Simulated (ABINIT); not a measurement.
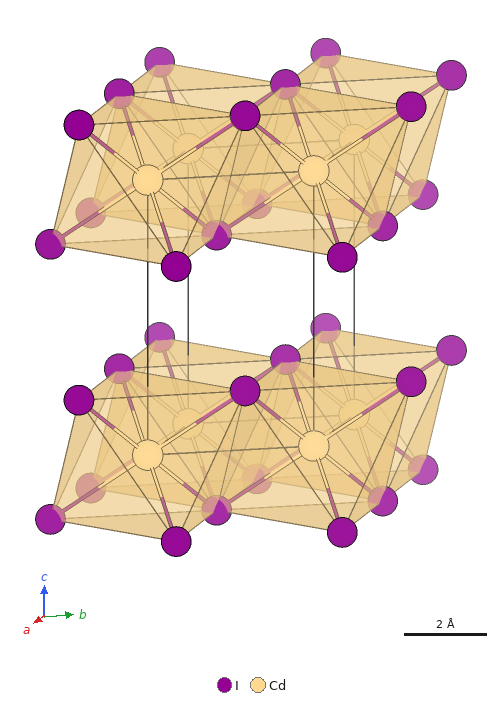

Figure 1. The structure (polyhedral view of the cell of the calculation, seen slightly off an axis; polyhedra are completed across the faces of the cell). An atom can appear more than once, as a periodic image.

## Band-structure run, with input and output: CdI₂ (part 1 of 4)

System: CdI₂ (P-3m1, 3 atoms in the cell).
Method: Kohn-Sham DFT of a periodic cell, TB-mBJ, HGH LDA, no spin polarisation (ABINIT 10.8.3).

The structure derives from an entry of the Crystallography Open Database.

Output:
```
.Version 10.8.3 of ABINIT
 DATASET    1 : space group P-3 m 1 (#164); Bravais hP (primitive hexag.)
================================================================================
 Values of the parameters that define the memory need for DATASET  1.
     intxc =       0    ionmov =       0      iscf =       7    lmnmax =       6
     lnmax =       6     mgfft =      60  mpssoang =       3    mqgrid =    3001
     natom =       3  nloc_mem =       1    nspden =       1   nspinor =       1
    nsppol =       1      nsym =      12    n1xccc =       0    ntypat =       2
    occopt =       3   xclevel =       2
       mpw =        3590          nfft =       77760          nkpt =          28
================================================================================
================================================================================

 DATASET    2 : space group P-3 m 1 (#164); Bravais hP (primitive hexag.)
================================================================================
 Values of the parameters that define the memory need for DATASET  2.
     intxc =       0    ionmov =       0      iscf =      -2    lmnmax =       6
     lnmax =       6     mgfft =      60  mpssoang =       3    mqgrid =    3001
     natom =       3  nloc_mem =       1    nspden =       1   nspinor =       1
    nsppol =       1      nsym =      12    n1xccc =       0    ntypat =       2
    occopt =       3   xclevel =       2
       mpw =        3604          nfft =       77760          nkpt =          56
================================================================================
================================================================================

--------------------------------------------------------------------------------
------------- Echo of variables that govern the present computation ------------
--------------------------------------------------------------------------------
 -outvars: echo values of preprocessed input variables --------
            acell      1.8897261259E+00  1.8897261259E+00  1.8897261259E+00 Bohr
              amu      1.26904470E+02  1.12411000E+02
           diemix      3.00000000E-01
             ecut      2.20000000E+01 Hartree
           getden1          0
           getden2          1
          getkden1          0
          getkden2          1
             iscf1          7
             iscf2         -2
              ixc     -208012
           jdtset        1    2
           kptopt1          1
           kptopt2         -7
         kptrlatt        7    0    0      0    7    0      0    0    4
          kptrlen1     5.18465260E+01
          kptrlen2     3.00000000E+01
            natom           3
            nband1         12
            nband2         18
           nbdbuf1          0
           nbdbuf2          4
           ndtset           2
           ndivsm1          0
           ndivsm2          5
            ngfft          36      36      60
             nkpt1         28
             nkpt2         56
            nstep         100
             nsym          12
           ntypat           2
           occopt           3
        optforces           0
        optstress           0
        prtebands           0
           prteig1          0
           prteig2          1
          prtkden           1
           prtvol1          0
           prtvol2         -3
            prtwf           0
            rprim      4.2440000000E+00  0.0000000000E+00  0.0000000000E+00
                      -2.1220000000E+00  3.6754118137E+00  0.0000000000E+00
                       0.0000000000E+00  0.0000000000E+00  6.8590000000E+00
           shiftk1     0.00000000E+00  0.00000000E+00  0.00000000E+00
           shiftk2     5.00000000E-01  5.00000000E-01  5.00000000E-01
          spgroup         164
           tolvrs1     1.00000000E-09
           tolvrs2     0.00000000E+00
           tolwfr1     0.00000000E+00
           tolwfr2     1.00000000E-11
           tsmear      1.83746611E-03 Hartree
            typat      1  1  2
          usekden           1
           xangst      2.1220000000E+00  1.2251372712E+00  5.1497372000E+00
                      -1.9581217477E-19  2.4502745425E+00  1.7092628000E+00
                       0.0000000000E+00  0.0000000000E+00  0.0000000000E+00
            xcart      4.0099988392E+00  2.3151739093E+00  9.7315929284E+00
                      -3.7003138244E-19  4.6303478185E+00  3.2300385692E+00
                       0.0000000000E+00  0.0000000000E+00  0.0000000000E+00
             xred      6.6666666667E-01  3.3333333333E-01  7.5080000000E-01
                       3.3333333333E-01  6.6666666667E-01  2.4920000000E-01
                       0.0000000000E+00  0.0000000000E+00  0.0000000000E+00
            znucl       53.00000   48.00000

================================================================================

 chkinp: Checking input parameters for consistency, jdtset=   1.

 chkinp: Checking input parameters for consistency, jdtset=   2.

================================================================================
== DATASET  1 ==================================================================

--- !DatasetInfo
iteration_state: {dtset: 1, }
dimensions: {natom: 3, nkpt: 28, mband: 12, nsppol: 1, nspinor: 1, nspden: 1, mpw: 3590, }
cutoff_energies: {ecut:  22.0, pawecutdg:  -1.0, }
electrons: {nelect:   1.60000000E+01, charge:   0.00000000E+00, occopt:   3.00000000E+00, tsmear:   1.83746611E-03, }
meta: {optdriver: 0, ionmov: 0, optcell: 0, iscf: 7, paral_kgb: 0, }
...

 Real(R)+Recip(G) space primitive vectors, cartesian coordinates (Bohr,Bohr^-1):
 R(1)=  8.0199977  0.0000000  0.0000000  G(1)=  0.1246883  0.0719888  0.0000000
 R(2)= -4.0099988  6.9455217  0.0000000  G(2)=  0.0000000  0.1439777  0.0000000
 R(3)=  0.0000000  0.0000000 12.9616315  G(3)=  0.0000000  0.0000000  0.0771508
 Unit cell volume ucvol=  7.2200264E+02 bohr^3
 Angles (23,13,12)=  9.00000000E+01  9.00000000E+01  1.20000000E+02 degrees

 getcut: wavevector=  0.0000  0.0000  0.0000  ngfft=  36  36  60
         ecut(hartree)=     22.000   => boxcut(ratio)=   2.12594

--- Pseudopotential description ------------------------------------------------
- pspini: atom type   1  psp file is ./I.hgh
    3    1    2    0      2001   0.00000      pspcod,pspxc,lmax,lloc,mmax,r2well

 pspatm : COMMENT -
  the projectors are not normalized,
  so that the KB energies are not consistent with
  definition in PRB44, 8503 (1991).
  However, this does not influence the results obtained hereafter.

- pspini: atom type   2  psp file is ./Cd.hgh
    3    1    2    0      2001   0.00000      pspcod,pspxc,lmax,lloc,mmax,r2well

 pspatm : COMMENT -
  the projectors are not normalized,
  so that the KB energies are not consistent with
  definition in PRB44, 8503 (1991).
  However, this does not influence the results obtained hereafter.

   1.70705885E+03                                ecore*ucvol(ha*bohr**3)
--------------------------------------------------------------------------------

================================================================================

--- !BeginCycle
iteration_state: {dtset: 1, }
solver: {iscf: 7, nstep: 100, nline: 4, wfoptalg: 0, }
tolerances: {tolvrs: 1.00E-09, }
...

     iter   Etot(hartree)      deltaE(h)  residm     vres2
 ETOT  1  -19.916645254858    -1.992E+01 4.815E-02 1.165E+03
 ETOT  2  -19.950447567886    -3.380E-02 3.912E-03 7.285E+02
 ETOT  3  -19.956812115360    -6.365E-03 8.453E-04 3.886E+02
 ETOT  4  -19.946241459377     1.057E-02 1.671E-03 4.344E+01
 ETOT  5  -19.936949635386     9.292E-03 7.048E-04 1.805E+01
 ETOT  6  -19.932889233194     4.060E-03 4.075E-04 3.313E+00
 ETOT  7  -19.935203300178    -2.314E-03 4.989E-04 3.065E+00
 ETOT  8  -19.933423118761     1.780E-03 1.763E-04 1.386E-01
 ETOT  9  -19.932988812347     4.343E-04 2.252E-04 5.070E-02
 ETOT 10  -19.932799327844     1.895E-04 1.518E-04 2.509E-02
 ETOT 11  -19.932408997869     3.903E-04 1.529E-04 5.915E-03
 ETOT 12  -19.932579305654    -1.703E-04 1.313E-04 3.397E-03
 ETOT 13  -19.932557175355     2.213E-05 1.355E-04 9.735E-05
 ETOT 14  -19.932574419025    -1.724E-05 1.014E-04 8.275E-05
 ETOT 15  -19.932601013585    -2.659E-05 1.045E-04 1.556E-05
 ETOT 16  -19.932606010820    -4.997E-06 7.145E-05 1.337E-05
 ETOT 17  -19.932620589842    -1.458E-05 7.370E-05 3.054E-06
 ETOT 18  -19.932621348501    -7.587E-07 4.693E-05 1.647E-06
 ETOT 19  -19.932621015672     3.328E-07 5.825E-05 3.310E-08
 ETOT 20  -19.932621221050    -2.054E-07 4.487E-05 2.287E-08
 ETOT 21  -19.932621003514     2.175E-07 5.253E-05 2.364E-09
 ETOT 22  -19.932621017087    -1.357E-08 4.051E-05 5.585E-10

 At SCF step   22       vres2   =  5.58E-10 < tolvrs=  1.00E-09 =>converged.

Result for kinetic energy density :

--------------------------------------------------------------------------------
 Total kinetic energy density [Ha/Bohr^3]
)     Maximum=    9.7665E-02  at reduced coord.    0.6667    0.3333    0.6833
)     Minimum=    9.1621E-05  at reduced coord.    0.3333    0.6667    0.2500
   Integrated=    7.2450E+00
--------------------------------------------------------------------------------

--- !ResultsGS
iteration_state: {dtset: 1, }
comment   : Summary of ground state results
lattice_vectors:
- [  8.0199977,   0.0000000,   0.0000000, ]
- [ -4.0099988,   6.9455217,   0.0000000, ]
- [  0.0000000,   0.0000000,  12.9616315, ]
lattice_lengths: [   8.02000,    8.02000,   12.96163, ]
lattice_angles: [ 90.000,  90.000, 120.000, ] # degrees, (23, 13, 12)
lattice_volume:   7.2200264E+02
convergence: {deltae: -1.357E-08, res2:  5.585E-10, residm:  4.051E-05, diffor:  0.000E+00, }
etotal    :  -1.99326210E+01
entropy   :   0.00000000E+00
fermie    :  -2.12439498E-02
cartesian_stress_tensor: null
pressure_GPa: null
xred      :
- [  6.6667E-01,   3.3333E-01,   7.5080E-01,  I]
- [  3.3333E-01,   6.6667E-01,   2.4920E-01,  I]
- [  0.0000E+00,   0.0000E+00,   0.0000E+00, Cd]
cartesian_forces: null
force_length_stats: {min: null, max: null, mean: null, }
...

 Integrated electronic density in atomic spheres:
 ------------------------------------------------
 Atom  Sphere_radius  Integrated_density
    1        2.00000          2.93161109
    2        2.00000          2.93161109
    3        2.00000          0.23661935
================================================================================

 ----iterations are completed or convergence reached----

 Mean square residual over all n,k,spin=   17.654E-08; max=  40.505E-06
 reduced coordinates (array xred) for    3 atoms
       0.666666666667      0.333333333333      0.750800000000
       0.333333333333      0.666666666667      0.249200000000
       0.000000000000      0.000000000000      0.000000000000
 rms dE/dt=  0.0000E+00; max dE/dt=  0.0000E+00; dE/dt below (all hartree)
    1       0.000000000000      0.000000000000      0.000000000000
    2       0.000000000000      0.000000000000      0.000000000000
    3       0.000000000000      0.000000000000      0.000000000000

 cartesian coordinates (angstrom) at end:
    1      2.12200000000000     1.22513727123333     5.14973720000000
    2     -0.00000000000000     2.45027454246667     1.70926280000000
    3      0.00000000000000     0.00000000000000     0.00000000000000
 length scales=  1.889726125908  1.889726125908  1.889726125908 bohr
              =  1.000000000000  1.000000000000  1.000000000000 angstroms
 Fermi (or HOMO) energy (hartree) =  -0.02124   Average Vxc (hartree)=  -0.26359
 Eigenvalues (hartree) for nkpt=  28  k points:
 kpt#   1, nband= 12, wtk=  0.00510, kpt=  0.0000  0.0000  0.0000 (reduced coord)
  -0.52327   -0.49972   -0.20959   -0.09503   -0.09503   -0.09380   -0.09380   -0.08756
   0.04977    0.11520    0.17692    0.17692
      occupation numbers for kpt#   1
   2.00000    2.00000    2.00000    2.00000    2.00000    2.00000    2.00000    2.00000
   0.00000    0.00000    0.00000    0.00000
 prteigrs : prtvol=0 or 1, do not print more k-points.

--- !EnergyTerms
iteration_state     : {dtset: 1, }
comment             : Components of total free energy in Hartree
kinetic             :  7.24502834436448E+00
hartree             :  2.98341461339429E+00
xc                  : -7.52307523877501E-01
Ewald energy        : -2.17808060436285E+01
psp_core            :  2.36433878078310E+00
local_psp           : -9.41118324060898E+00
non_local_psp       : -5.81105947513746E-01
internal            : -1.99326210170868E+01
'-kT*entropy'       :  1.25294605474895E-15
total_energy        : -1.99326210170868E+01
total_energy_eV     : -5.42394249390709E+02
band_energy         : -3.68047487489078E+00
...

================================================================================
== DATASET  2 ==================================================================

--- !DatasetInfo
iteration_state: {dtset: 2, }
dimensions: {natom: 3, nkpt: 56, mband: 18, nsppol: 1, nspinor: 1, nspden: 1, mpw: 3604, }
cutoff_energies: {ecut:  22.0, pawecutdg:  -1.0, }
electrons: {nelect:   1.60000000E+01, charge:   0.00000000E+00, occopt:   3.00000000E+00, tsmear:   1.83746611E-03, }
meta: {optdriver: 0, ionmov: 0, optcell: 0, iscf: -2, paral_kgb: 0, }
...

 mkfilename : getden/=0, take file _DEN from output of DATASET   1.

 mkfilename : getkden/=0, take file _KDEN from output of DATASET   1.

 Real(R)+Recip(G) space primitive vectors, cartesian coordinates (Bohr,Bohr^-1):
 R(1)=  8.0199977  0.0000000  0.0000000  G(1)=  0.1246883  0.0719888  0.0000000
 R(2)= -4.0099988  6.9455217  0.0000000  G(2)=  0.0000000  0.1439777  0.0000000
 R(3)=  0.0000000  0.0000000 12.9616315  G(3)=  0.0000000  0.0000000  0.0771508
 Unit cell volume ucvol=  7.2200264E+02 bohr^3
 Angles (23,13,12)=  9.00000000E+01  9.00000000E+01  1.20000000E+02 degrees

 getcut: wavevector=  0.0000  0.0000  0.0000  ngfft=  36  36  60
         ecut(hartree)=     22.000   => boxcut(ratio)=   2.12594
--------------------------------------------------------------------------------
```

Time and hardware: the TB-mBJ band structure behind this (3 atoms in its input) took 64 s of wall time on 4 MPI ranks of AMD EPYC 9R45 (Zen 5). The command was `mpirun --bind-to none -np 4 abinit run.abi > log 2>&1`. The host was shared, so the time is rough.
